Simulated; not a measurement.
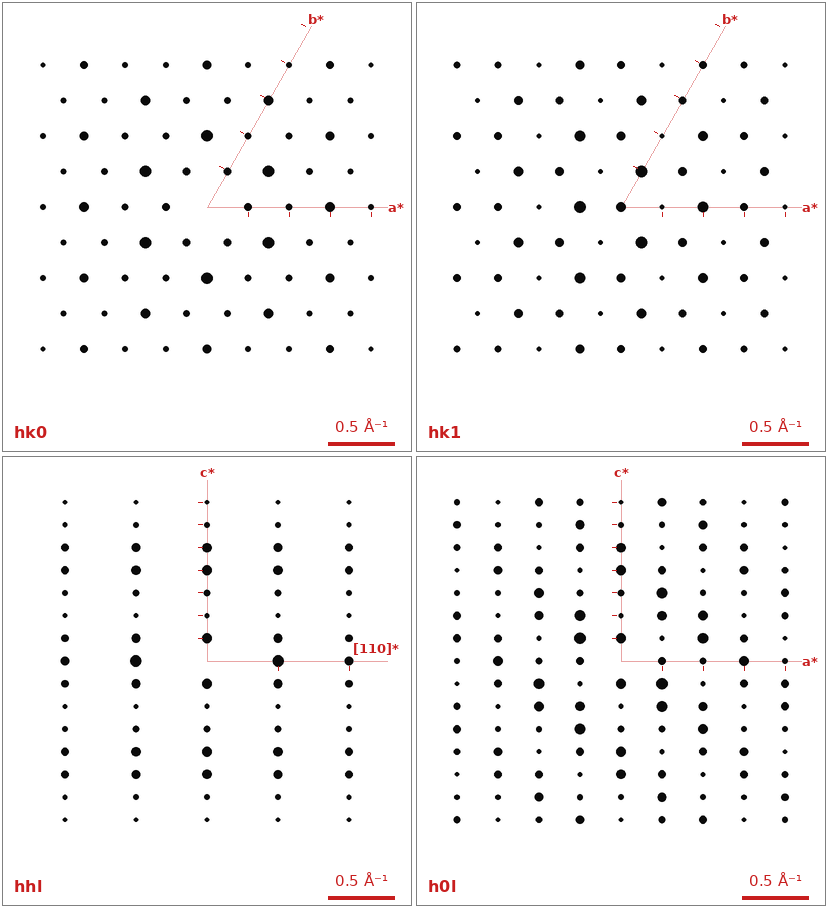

Four undistorted layers of reciprocal space, calculated for a single crystal (X-rays, kinematic |F|², B = 0.5 Å²). Tick marks count the reciprocal lattice steps of the conventional cell along each axis.

The compound is PtSe2. Structure: the end point of a relaxation with the program, DFT r2SCAN, scalar-relativistic, plane waves, PAW.

Question: What cell do the layers give?

Answer: a* = 0.311, b* = 0.311, c* = 0.172 Å⁻¹, γ* = 60°; the cell is trigonal with a = 3.72 Å, c = 5.82 Å (hexagonal axes).

Question: Which reflection conditions do the layers show?

Answer: Reflections are present only under these conditions. hkl: no condition; hk0: no condition; h0l: no condition; hhl: no condition; 00l: no condition. The lattice is primitive (P).

Question: Which space groups fit?

Answer: The intensities have Laue symmetry -3m (the hk0 layer shows 6mm, hk1 shows 3m). With these conditions the candidates are P321 (No. 150), P3m1 (No. 156), P-3m1 (No. 164). Diffraction geometry alone does not choose among them; the structure has P-3m1.

Time and hardware: the r2SCAN cell relaxation behind this (3 atoms in its input) took 27 s of wall time on one thread (processor not recorded). The program was a development build.
